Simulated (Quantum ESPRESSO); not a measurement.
**Run report: AlNi3, band-structure run (part 2 of 3)**

AlNi3 (4 atoms in the cell); Kohn-Sham DFT of a periodic cell, PBEsol, GBRV 1.5 PBEsol, spin-polarised (Quantum ESPRESSO 7.5); cutoff 612.26 eV, 8×8×8 k-mesh, fermi-dirac of 0.05 eV, collinear spins. The structure derives from a Materials Project entry.

Geometry of the input (Å; fractional positions):
```
0.0000  2.8019  2.8019
2.8019  0.0000  2.8019
2.8019  2.8019  0.0000
Ni 0.7500  0.7500  0.7500
Ni 0.0000  0.0000  0.0000
Ni 0.2500  0.2500  0.2500
Al 0.5000  0.5000  0.5000
```

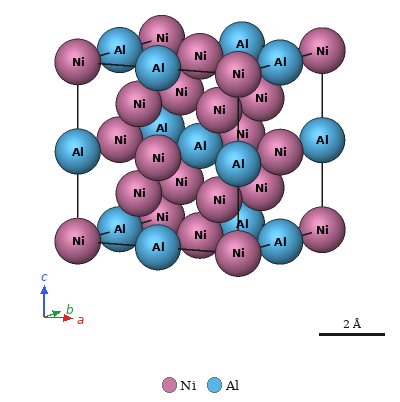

Figure 1. The input geometry (spheres-only view of the cell 4 times as large as that of the calculation, set on its symmetry axes, seen slightly off an axis). An atom can appear more than once, as a periodic image.

What the program printed, continued:
```
     total energy              =   -1036.03756008 Ry
     estimated scf accuracy    <       0.00028234 Ry

     total magnetization       =     0.04 Bohr mag/cell
     absolute magnetization    =     0.07 Bohr mag/cell

     iteration # 14     ecut=    45.00 Ry     beta= 0.30
     Davidson diagonalization with overlap
     ethr =  4.95E-07,  avg # of iterations =  1.6

     total energy              =   -1036.03757870 Ry
     estimated scf accuracy    <       0.00001775 Ry

     total magnetization       =     0.01 Bohr mag/cell
     absolute magnetization    =     0.03 Bohr mag/cell

     iteration # 15     ecut=    45.00 Ry     beta= 0.30
     Davidson diagonalization with overlap
     ethr =  3.11E-08,  avg # of iterations =  2.6

     total energy              =   -1036.03760126 Ry
     estimated scf accuracy    <       0.00042228 Ry

     total magnetization       =    -0.02 Bohr mag/cell
     absolute magnetization    =     0.03 Bohr mag/cell

     iteration # 16     ecut=    45.00 Ry     beta= 0.30
     Davidson diagonalization with overlap
     ethr =  3.11E-08,  avg # of iterations =  2.1

     total energy              =   -1036.03759977 Ry
     estimated scf accuracy    <       0.00008685 Ry

     total magnetization       =    -0.00 Bohr mag/cell
     absolute magnetization    =     0.01 Bohr mag/cell

     iteration # 17     ecut=    45.00 Ry     beta= 0.30
     Davidson diagonalization with overlap
     ethr =  3.11E-08,  avg # of iterations =  2.1

     total energy              =   -1036.03760735 Ry
     estimated scf accuracy    <       0.00000553 Ry

     total magnetization       =    -0.01 Bohr mag/cell
     absolute magnetization    =     0.01 Bohr mag/cell

     iteration # 18     ecut=    45.00 Ry     beta= 0.30
     Davidson diagonalization with overlap
     ethr =  9.69E-09,  avg # of iterations =  1.5

     total energy              =   -1036.03760891 Ry
     estimated scf accuracy    <       0.00000019 Ry

     total magnetization       =    -0.00 Bohr mag/cell
     absolute magnetization    =     0.00 Bohr mag/cell

     iteration # 19     ecut=    45.00 Ry     beta= 0.30
     Davidson diagonalization with overlap
     ethr =  3.33E-10,  avg # of iterations =  2.1

     total energy              =   -1036.03760896 Ry
     estimated scf accuracy    <       0.00000025 Ry

     total magnetization       =     0.00 Bohr mag/cell
     absolute magnetization    =     0.00 Bohr mag/cell

     iteration # 20     ecut=    45.00 Ry     beta= 0.30
     Davidson diagonalization with overlap
     ethr =  3.33E-10,  avg # of iterations =  1.5

     total energy              =   -1036.03760899 Ry
     estimated scf accuracy    <          8.8E-09 Ry

     total magnetization       =    -0.00 Bohr mag/cell
     absolute magnetization    =     0.00 Bohr mag/cell

     iteration # 21     ecut=    45.00 Ry     beta= 0.30
     Davidson diagonalization with overlap
     ethr =  1.55E-11,  avg # of iterations =  1.5

     Magnetic moment per site  (integrated on atomic sphere of radius R)
     atom   1 (R=0.253)  charge= 16.6532  magn= -0.0000
     atom   2 (R=0.253)  charge= 16.6221  magn= -0.0000
     atom   3 (R=0.253)  charge= 16.6532  magn= -0.0000
     atom   4 (R=0.253)  charge=  1.1670  magn=  0.0000

     End of self-consistent calculation

 ------ SPIN UP ------------

          k = 0.0000 0.0000 0.0000 (  1459 PWs)   bands (ev):

   -86.6874 -86.6785 -86.4576 -47.2566 -47.2566 -47.2566 -47.2455 -47.2455
   -47.2455 -47.0034 -47.0034 -47.0034   5.7690  12.4346  12.4346  12.5494
    12.5494  12.5494  13.6602  13.6602  13.6602  15.1604  15.1604  15.1604
    15.5113  15.5113  15.5440  15.5440  21.5026  21.5026  21.5026  21.9431
    21.9431  21.9431  23.0783  24.7098  24.7098  24.7098  25.3280  27.9779
    27.9779  33.6496

          k = 0.0884 0.0884-0.0884 (  1495 PWs)   bands (ev):

   -86.6869 -86.6788 -86.4578 -47.2610 -47.2577 -47.2577 -47.2450 -47.2450
   -47.2402 -47.0044 -47.0028 -47.0028   6.0023  12.3642  12.3642  12.4188
    12.7429  12.7429  13.6124  13.6362  13.6362  14.9614  15.0253  15.0253
    15.5194  15.5194  15.5633  15.5633  19.5014  20.9485  20.9485  22.1417
    22.4644  22.4644  23.8547  24.3548  24.3548  25.1291  26.7393  29.0677
    29.0677  34.4347

          k = 0.1768 0.1768-0.1768 (  1507 PWs)   bands (ev):

   -86.6856 -86.6795 -86.4584 -47.2635 -47.2601 -47.2601 -47.2443 -47.2443
   -47.2362 -47.0064 -47.0012 -47.0012   6.6876  11.9269  12.3762  12.3762
    13.0454  13.0454  13.3523  13.5932  13.5932  14.6661  14.7387  14.7387
    15.4736  15.4736  15.6073  15.6073  17.5284  20.4956  20.4956  21.8369
    22.0367  22.0367  24.1284  25.1008  25.1008  26.3722  30.0663  31.2483
    31.2483  35.4300

          k = 0.2652 0.2652-0.2652 (  1504 PWs)   bands (ev):

   -86.6838 -86.6806 -86.4590 -47.2622 -47.2622 -47.2599 -47.2438 -47.2438
   -47.2391 -47.0077 -46.9996 -46.9996   7.7732  10.7610  12.4587  12.4587
    13.2296  13.2833  13.2833  13.6106  13.6106  14.4347  14.4347  14.4783
    15.4363  15.4363  15.6008  15.6008  16.3000  20.3375  20.3375  21.2363
    21.2363  21.6239  24.1064  26.7637  26.7637  28.4115  32.0730  32.0730
    33.8241  34.0349

          k =-0.3536-0.3536 0.3536 (  1502 PWs)   bands (ev):

   -86.6824 -86.6818 -86.4593 -47.2630 -47.2630 -47.2549 -47.2439 -47.2437
   -47.2437 -47.0081 -46.9990 -46.9990   8.9286   9.4964  12.5080  12.5080
    13.2986  13.3526  13.3526  13.6629  13.6629  14.2909  14.2909  14.3236
    15.4194  15.4194  15.5885  15.5885  15.9198  20.3812  20.3812  20.8396
    20.8396  21.5509  24.0861  28.0803  28.0803  30.5536  30.5536  30.8840
    31.0792  36.4566

          k = 0.1768 0.0000 0.0000 (  1491 PWs)   bands (ev):

   -86.6867 -86.6789 -86.4579 -47.2629 -47.2629 -47.2520 -47.2478 -47.2406
   -47.2406 -47.0059 -47.0020 -47.0020   6.0796  12.1025  12.5490  12.6621
    12.6621  12.7076  13.4574  13.7065  13.7065  14.9465  14.9969  14.9969
    15.4553  15.5066  15.5617  15.5943  19.8670  19.8670  20.9985  21.1018
    22.4225  23.2580  23.2580  24.7192  25.8379  25.8379  26.6302  28.0509
    29.7359  34.8325

          k = 0.2652 0.0884-0.0884 (  1503 PWs)   bands (ev):

   -86.6857 -86.6794 -86.4584 -47.2669 -47.2668 -47.2526 -47.2473 -47.2383
   -47.2362 -47.0079 -47.0009 -47.0004   6.6126  11.8512  12.5378  12.5828
    12.9284  12.9790  13.2039  13.6763  13.7424  14.7080  14.7525  14.8282
    15.3812  15.5158  15.5506  15.6292  18.0921  19.1243  20.2216  21.0955
    22.4416  23.3490  23.5881  25.4108  26.4028  26.8578  29.1862  29.4396
    31.2567  35.3658

          k = 0.3536 0.1768-0.1768 (  1497 PWs)   bands (ev):

   -86.6842 -86.6803 -86.4590 -47.2686 -47.2659 -47.2581 -47.2431 -47.2381
   -47.2365 -47.0084 -47.0002 -46.9989   7.5616  11.2212  12.2903  12.6353
    13.0060  13.1858  13.3294  13.5771  13.7897  14.4167  14.4298  14.7076
    15.3614  15.5058  15.5205  15.6231  16.5900  18.7847  19.3465  20.8574
    23.1146  23.1537  24.1028  25.3410  27.5307  28.6966  31.4266  32.6389
    32.7946  33.0521

          k =-0.2652-0.4419 0.4419 (  1512 PWs)   bands (ev):

   -86.6826 -86.6815 -86.4594 -47.2676 -47.2650 -47.2585 -47.2434 -47.2398
   -47.2380 -47.0076 -47.0001 -46.9983   8.7980   9.9451  12.2663  12.6325
    13.0422  13.3076  13.4303  13.7340  13.7973  14.2338  14.2684  14.4756
    15.3816  15.4716  15.5455  15.5687  15.9331  18.6953  18.9000  20.8606
    22.5376  23.0564  25.2505  26.2202  28.1393  30.0311  30.8044  31.1120
    33.7367  35.4782

          k =-0.1768-0.3536 0.3536 (  1508 PWs)   bands (ev):

   -86.6831 -86.6811 -86.4593 -47.2678 -47.2637 -47.2578 -47.2446 -47.2429
   -47.2351 -47.0071 -47.0001 -46.9990   8.3734  10.4035  12.3343  12.5075
    13.0075  13.3427  13.3977  13.6257  13.8415  14.2624  14.3314  14.4927
    15.4260  15.4273  15.4929  15.6564  16.0761  18.3884  19.4898  21.0661
    22.1893  23.0924  25.3035  26.3359  27.1703  29.0853  31.2716  32.6439
    33.4577  33.9316

          k =-0.0884-0.2652 0.2652 (  1516 PWs)   bands (ev):

   -86.6847 -86.6800 -86.4588 -47.2683 -47.2617 -47.2578 -47.2471 -47.2406
   -47.2341 -47.0070 -47.0006 -47.0003   7.2028  11.5924  12.3498  12.5177
    12.9345  13.2447  13.2717  13.4512  13.7939  14.4610  14.6001  14.6832
    15.4098  15.4842  15.4913  15.6961  17.0594  18.4495  20.4669  21.4596
    22.1752  23.2312  24.3646  24.7589  26.1634  28.6565  30.4772  31.6813
    32.6636  33.4038

          k = 0.0000-0.1768 0.1768 (  1498 PWs)   bands (ev):

   -86.6861 -86.6792 -86.4582 -47.2654 -47.2620 -47.2524 -47.2510 -47.2396
   -47.2374 -47.0059 -47.0022 -47.0013   6.3858  12.1111  12.2832  12.6877
    12.7413  12.9787  13.4075  13.5331  13.7380  14.8102  14.8109  14.8621
    15.4599  15.5067  15.5257  15.6563  18.7822  18.9030  21.5229  21.9878
    22.2271  23.1956  23.2180  23.7255  25.7365  26.7891  28.4473  29.0055
    31.0778  35.4993

          k = 0.3536 0.0000 0.0000 (  1491 PWs)   bands (ev):

   -86.6851 -86.6796 -86.4587 -47.2727 -47.2727 -47.2538 -47.2410 -47.2341
   -47.2341 -47.0115 -46.9988 -46.9988   6.9848  11.5447  12.7762  12.8657
    12.8743  12.9636  12.9636  13.8744  13.8744  14.6305  14.6305  14.8305
    15.2010  15.4951  15.5645  15.5939  18.0973  18.0973  18.7560  20.6232
    21.0906  24.8380  24.8380  27.1934  28.2652  28.3208  28.3208  29.5069
    31.2094  35.4537

          k = 0.4419 0.0884-0.0884 (  1515 PWs)   bands (ev):

   -86.6841 -86.6802 -86.4592 -47.2758 -47.2750 -47.2577 -47.2359 -47.2329
   -47.2326 -47.0129 -46.9979 -46.9973   7.7720  11.2456  12.3575  12.6904
    12.9791  13.1899  13.2704  13.8420  14.0038  14.3685  14.4055  14.8555
    15.1261  15.4940  15.5315  15.5835  16.8293  17.5003  17.7233  20.6711
    21.7004  25.1226  25.2159  27.9220  28.3913  29.6489  30.6507  32.1044
    32.7094  32.7412

          k =-0.1768-0.5303 0.5303 (  1515 PWs)   bands (ev):

   -86.6828 -86.6811 -86.4596 -47.2753 -47.2737 -47.2593 -47.2389 -47.2337
   -47.2311 -47.0105 -46.9991 -46.9967   8.8715  10.6351  11.8321  12.5985
    12.9862  13.2919  13.6161  13.7009  14.0183  14.1456  14.2956  14.7430
    15.2098  15.4418  15.5633  15.5697  15.9570  17.1097  17.4376  20.6614
    23.5109  24.6507  25.1024  27.8995  28.3261  30.1469  31.4400  31.7072
    33.6492  34.3706

          k =-0.0884-0.4419 0.4419 (  1515 PWs)   bands (ev):

   -86.6822 -86.6817 -86.4596 -47.2733 -47.2711 -47.2545 -47.2479 -47.2371
   -47.2290 -47.0061 -47.0020 -46.9975   9.2183  10.4114  11.6583  12.6206
    12.7798  13.3001  13.6492  13.8882  13.8972  14.1307  14.2981  14.4881
    15.3149  15.3216  15.5996  15.7043  15.9179  16.8264  17.9934  20.7660
    24.2256  24.8366  25.8000  26.2886  27.1566  28.6327  32.4800  33.2540
    33.8242  34.6323

          k = 0.0000-0.3536 0.3536 (  1522 PWs)   bands (ev):

   -86.6835 -86.6807 -86.4593 -47.2723 -47.2643 -47.2575 -47.2455 -47.2422
   -47.2298 -47.0058 -47.0016 -46.9991   8.1063  11.2900  11.9446  12.5067
    12.7561  13.3375  13.4944  13.5865  13.8955  14.2843  14.3714  14.5812
    15.3194  15.4238  15.5162  15.7407  16.7089  16.8826  19.0711  21.0237
    24.0510  24.1679  24.5685  25.1248  28.0578  28.4714  30.7669  32.0531
    34.2828  35.0351

          k = 0.5303-0.0000 0.0000 (  1524 PWs)   bands (ev):

   -86.6836 -86.6804 -86.4595 -47.2805 -47.2805 -47.2600 -47.2299 -47.2295
   -47.2295 -47.0169 -46.9957 -46.9957   8.3796  10.9557  12.2880  12.3897
    13.2912  13.3028  13.3028  14.1727  14.1727  14.3801  14.3801  14.8381
    14.9153  15.4235  15.4836  15.6303  16.5969  16.5969  16.7077  20.3772
    20.7779  26.8575  26.8575  28.5669  29.9820  31.2167  31.2167  32.4923
    32.5247  32.9582

          k =-0.0884-0.6187 0.6187 (  1522 PWs)   bands (ev):

   -86.6829 -86.6808 -86.4598 -47.2813 -47.2808 -47.2615 -47.2315 -47.2294
   -47.2268 -47.0163 -46.9960 -46.9952   9.2770  10.6369  11.8456  12.1434
    13.3514  13.4685  13.4871  13.9088  14.0784  14.4061  14.4644  14.9192
    14.9263  15.3552  15.5832  15.6425  15.8962  16.2471  16.2530  20.5123
    21.4212  26.9285  27.3000  28.5973  29.9924  31.1618  31.3855  32.2281
    33.1893  34.2730

          k = 0.0000-0.5303 0.5303 (  1514 PWs)   bands (ev):

   -86.6823 -86.6814 -86.4598 -47.2778 -47.2777 -47.2592 -47.2396 -47.2321
   -47.2262 -47.0113 -46.9988 -46.9959   9.8348  10.6611  11.0768  12.2543
    13.2191  13.3088  13.6616  13.8853  13.9913  14.2304  14.3266  14.6280
    15.1409  15.2949  15.7300  15.7337  15.7392  16.1722  16.7834  20.5969
    23.3284  26.2016  26.7340  26.8281  27.8901  31.2031  32.0631  32.9201
    33.6616  34.8908

          k =-0.7071 0.0000 0.0000 (  1524 PWs)   bands (ev):

   -86.6829 -86.6807 -86.4599 -47.2834 -47.2834 -47.2626 -47.2279 -47.2279
   -47.2253 -47.0190 -46.9945 -46.9945   9.7665  10.1658  11.8690  12.0567
    13.4605  13.4605  13.5522  14.0568  14.0568  14.6032  14.8311  14.8311
    15.0090  15.3154  15.4789  15.6872  15.7174  15.7174  16.0224  20.3052
    20.7091  28.7387  28.7574  28.7574  30.0689  30.0689  31.4938  33.1780
    33.7995  33.8888

          k = 0.3536 0.1768 0.0000 (  1520 PWs)   bands (ev):

   -86.6847 -86.6799 -86.4589 -47.2724 -47.2674 -47.2564 -47.2426 -47.2382
   -47.2325 -47.0094 -46.9996 -46.9993   7.2752  11.5516  12.5257  12.5832
    12.8267  13.1920  13.2266  13.5859  13.8876  14.4527  14.5530  14.7726
    15.2906  15.4790  15.5411  15.6572  17.5525  17.5662  19.0465  21.8824
    22.1086  23.0872  24.8438  25.8569  27.4983  28.8688  29.8223  31.3684
    32.6008  32.9852

          k =-0.2652-0.4419 0.6187 (  1514 PWs)   bands (ev):

   -86.6833 -86.6808 -86.4594 -47.2749 -47.2643 -47.2608 -47.2433 -47.2375
   -47.2309 -47.0082 -47.0005 -46.9978   8.3075  10.9666  12.0264  12.6156
    12.8325  13.3781  13.4614  13.5582  14.0019  14.2287  14.3182  14.6612
    15.2836  15.4690  15.5061  15.6643  16.2747  17.3579  18.1403  21.8083
    22.5692  23.8228  25.1701  26.8450  27.8522  29.1290  31.6368  31.9457
    33.1011  34.5992

          k =-0.1768-0.3536 0.5303 (  1514 PWs)   bands (ev):

   -86.6821 -86.6818 -86.4596 -47.2754 -47.2647 -47.2577 -47.2487 -47.2343
   -47.2320 -47.0064 -47.0021 -46.9971   9.3128  10.0190  11.9120  12.6587
    12.8177  13.4047  13.4437  13.8227  13.9688  14.1520  14.2426  14.5258
    15.3542  15.4065  15.5389  15.6028  15.8733  17.5006  17.6068  21.7635
    22.3845  25.0236  25.8769  26.4473  27.1145  29.6663  31.0319  33.7999
    34.0726  34.1699

          k =-0.1768-0.5303 0.7071 (  1527 PWs)   bands (ev):

   -86.6832 -86.6807 -86.4596 -47.2807 -47.2735 -47.2603 -47.2372 -47.2308
   -47.2288 -47.0131 -46.9980 -46.9959   8.6312  10.9877  12.0037  12.3578
    13.1358  13.3607  13.4326  13.8078  14.0891  14.2793  14.3092  14.8179
    15.0824  15.4387  15.5725  15.6140  16.3388  16.5292  16.8971  21.4175
    21.6651  24.6879  26.9922  28.0032  29.5544  30.3784  30.9226  32.0225
    32.6986  34.2676

          k =-0.0884-0.4419 0.6187 (  1518 PWs)   bands (ev):

   -86.6823 -86.6814 -86.4598 -47.2822 -47.2682 -47.2599 -47.2459 -47.2291
   -47.2276 -47.0094 -47.0010 -46.9954   9.6130  10.6503  11.4279  12.1780
    13.1475  13.3889  13.6084  13.7363  13.9897  14.1782  14.3673  14.6654
    15.2502  15.3716  15.5879  15.6289  15.8627  16.4145  16.5402  21.6039
    23.4542  24.1719  26.1208  27.5600  29.6012  30.1774  31.7006  32.8349
    33.2124  34.5989

          k = 0.0000-0.3536 0.5303 (  1525 PWs)   bands (ev):

   -86.6823 -86.6815 -86.4597 -47.2801 -47.2648 -47.2562 -47.2521 -47.2323
   -47.2275 -47.0052 -47.0042 -46.9962   9.2904  10.9205  11.3081  12.3590
    12.9442  13.3863  13.6229  13.6761  14.1234  14.1457  14.2731  14.5423
    15.2609  15.3898  15.5499  15.7726  15.9729  16.3698  17.1656  21.8873
    23.8339  23.8901  25.7954  27.0592  27.9923  30.1107  31.2761  33.2976
    33.4783  34.9535

          k =-0.7071 0.1768-0.0000 (  1520 PWs)   bands (ev):

   -86.6826 -86.6810 -86.4599 -47.2842 -47.2759 -47.2618 -47.2368 -47.2275
   -47.2257 -47.0147 -46.9975 -46.9946   9.8696  10.4134  11.7667  11.8150
    13.3896  13.5212  13.5740  13.7646  13.9762  14.2413  14.6265  14.8133
    15.1442  15.3386  15.6275  15.6480  15.8542  15.8763  16.0472  21.2671
    21.5511  26.5340  26.6184  28.8829  30.2695  30.8459  31.5312  32.8748
    33.9091  34.0548

          k =-0.7071 0.3536 0.0000 (  1540 PWs)   bands (ev):

   -86.6818 -86.6818 -86.4599 -47.2850 -47.2610 -47.2570 -47.2570 -47.2266
   -47.2266 -47.0054 -47.0054 -46.9946   9.9894  11.0619  11.0619  11.7336
    13.2742  13.5362  13.5362  13.5939  14.0196  14.0196  14.5782  14.6415
    15.4532  15.4532  15.4564  15.5177  15.9551  16.0490  16.0490  23.5518
    23.6342  23.6342  23.8610  29.0255  30.8354  30.8354  31.2599  32.2525
    33.2985  33.9814

 ------ SPIN DOWN ----------

          k = 0.0000 0.0000 0.0000 (  1459 PWs)   bands (ev):
```

The PBEsol band structure behind this (4 atoms in its input) needed 82 s on 2 MPI ranks of Arm Neoverse V2. The host was shared with other jobs, which can slow a run.
